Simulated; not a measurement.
Convergence test: the k-point mesh is varied and all else is held.
- system: Al₂Te₅ (C2/m, 7 atoms in the cell)
- method: unnamed code, DFT PBE, scalar-relativistic, plane waves, PAW; cutoff 420 eV, Gaussian smearing of 0.02 eV
ΔE is the free energy less its value at the densest setting, 12×12×6.
Dashed lines or grey bands mark the tolerance: 1 meV/atom and 0.02 eV.
The atoms sit off their equilibrium sites.
Values: 1×1×1, 2×2×1, 4×4×2, 6×6×4, 8×8×4, 10×10×4, 10×10×6 and 12×12×6.

Q: How do the results converge (to 1 meV/atom and 0.02 eV)?

A: The free energy is within 1 meV/atom of the densest setting's value from 8×8×4 on. It is off by 1100 meV/atom at 1×1×1, 3.9 meV/atom at 4×4×2 and 1.4 meV/atom at 6×6×4 (always above it). The gap on the mesh is within 0.02 eV of the densest setting's value from 4×4×2 on. It is off by 1.2 eV at 1×1×1 and 0.28 eV at 2×2×1 (always above it). The system has a gap, so the error falls steeply with the mesh.

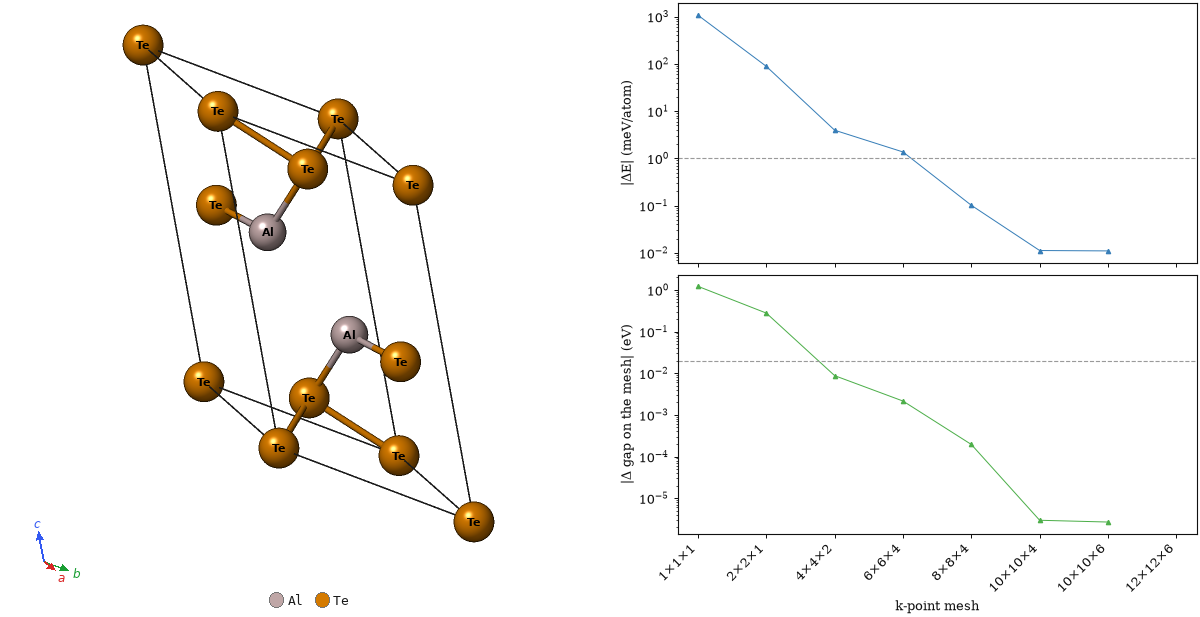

Beside the plot: the structure.

Time and hardware: 8 timed runs behind this (PBE single point; inputs of 7 atoms) took 1.7 s to 2.7 min of wall time each (median 46 s), on 2 threads (processor not recorded). The program was a development build.
